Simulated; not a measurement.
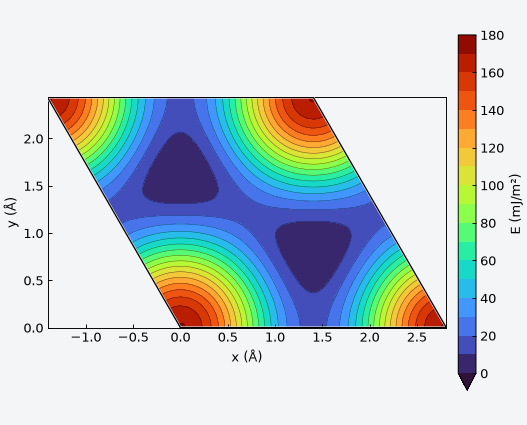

A bilayer of two NiO₂ sheets (1T type), the upper one turned by 180 degrees about the normal (6 atoms in the cell). The upper layer of a bilayer is slid over the lower one; relaxed at each slide: nothing; the origin of the map has O4 above O3; the distance between the facing planes is held at 2.55 Å. Places are given modulo a cell vector. The map is drawn in real space over the plane of the slide. The grid has 6 × 6 points; 7 points were computed and 29 follow by symmetry. Energies are in mJ/m², from the lowest grid point. At a held distance the lowest stacking need not be the one that binds best once the distance relaxes. These are results of DFT PBE+D3(BJ), scalar-relativistic, plane waves, PAW, not measurements. Settings: cutoff 420 eV, k-mesh 12×12×1, gaussian smearing 0.05 eV, no spin polarisation.

Drawn: filled contours, the outline of one cell of the plane. Between grid points the surface is interpolated.

The lowest grid point is at (2/6, 4/6) of the cell vectors; the map holds 2 wells of about this depth. The highest grid point, (0/6, 0/6) of the cell vectors, lies 171 mJ/m² above the lowest. On the interpolated surface the easiest way out of the lowest well to a well of about the same depth near (4/6, 2/6) of the cell vectors passes a barrier of about 16 mJ/m². Facing atoms of the upper layer at the lowest point: O above O of a deeper plane, the Ni behind them above O; at the highest: O above O, the Ni behind them above Ni.

The scan is repeated with another setting: the distance between the facing planes is held at 2.80 Å; all else is set up alike.

How does the landscape change?

Answer. The lowest place stays at (2/6, 4/6) of the cell vectors. The span from the lowest to the highest grid point shrinks from 171 to 67 mJ/m². The easiest pass out of the lowest well goes from about 16 to about 6.8 mJ/m² on the interpolated surfaces. Further apart, the short-range repulsion between facing atoms, which depends on the stacking, fades. In the new map: facing atoms of the upper layer at the lowest point: O above O of a deeper plane, the Ni behind them above O; at the highest: O above O, the Ni behind them above Ni.

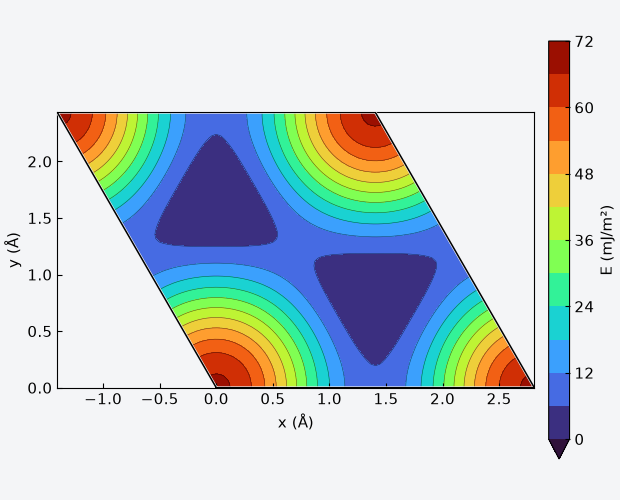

The map after the change, on a colour scale of its own. Drawn: filled contours, the outline of one cell of the plane. Between grid points the surface is interpolated.

Time and hardware: of two timed runs behind this (inputs of 6 atoms), the shorter took 5.1 min of wall time and the longer 8.1 min, on one thread of Arm Neoverse N1 or Intel Xeon Platinum 8259CL (Skylake/Cascade Lake). Launch command: `dft run input.yaml --threads 1 --pin off --max-ram 3072MiB --backend cpu --events-out ev --progress --plain --runs-dir out`. The hosts were shared with other jobs. The program was a development build.
